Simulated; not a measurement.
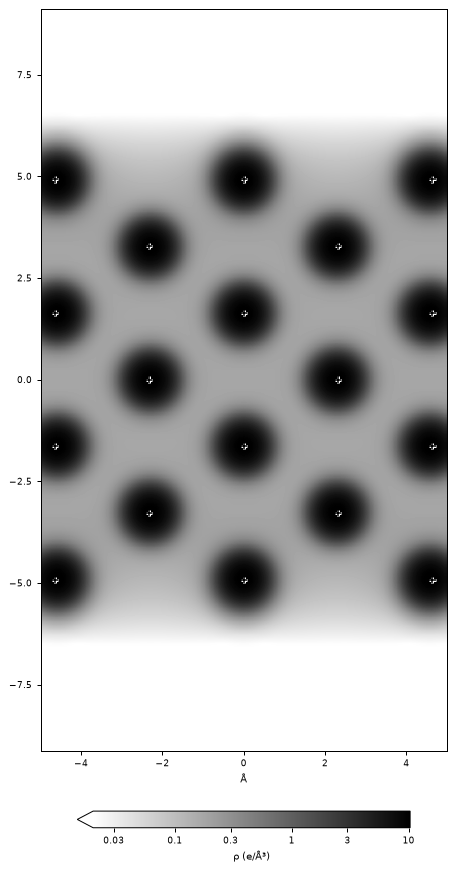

The valence electron density on a plane through atoms (crosses mark nuclei in the plane).

Theory: Kohn-Sham DFT of a periodic cell, PBE, built-in PAW.

Candidates:
A. LiFeAs, a = 3.02 Å, b = 3.02 Å, c = 8.01 Å, α = 90.00°, β = 90.00°, γ = 90.00°. Space group I4mm; a cell that goes back to a database of computed crystals (as listed there, or changed since), not necessarily the ambient phase; spin-polarised.
B. Ti (slab), a = 3.28 Å, b = 3.28 Å, c = 24.85 Å, α = 90.00°, β = 90.00°, γ = 90.00°. Not relaxed (largest force 0.6 eV/Å).
C. MnAu, a = 3.21 Å, b = 3.21 Å, c = 3.21 Å, α = 90.00°, β = 90.00°, γ = 90.00°. Space group Pm-3m; a cell that goes back to a database of computed crystals (as listed there, or changed since), not necessarily the ambient phase; spin-polarised.

Which system is this?

Answer. Candidate B: Ti on the (110) plane of the calculation cell, a cut from vacuum to vacuum, which holds Ti. Ti–Ti (2.84 Å): the density is about 0.19 e/Å³ at the midpoint.

Run times: 3 timed runs behind this (inputs of 2 to 7 atoms) took 5.6 to 18 s of wall time each, on 2 to 4 threads of Arm Neoverse N1 or Arm Neoverse V2. The hosts were shared with other jobs. The program was a development build.
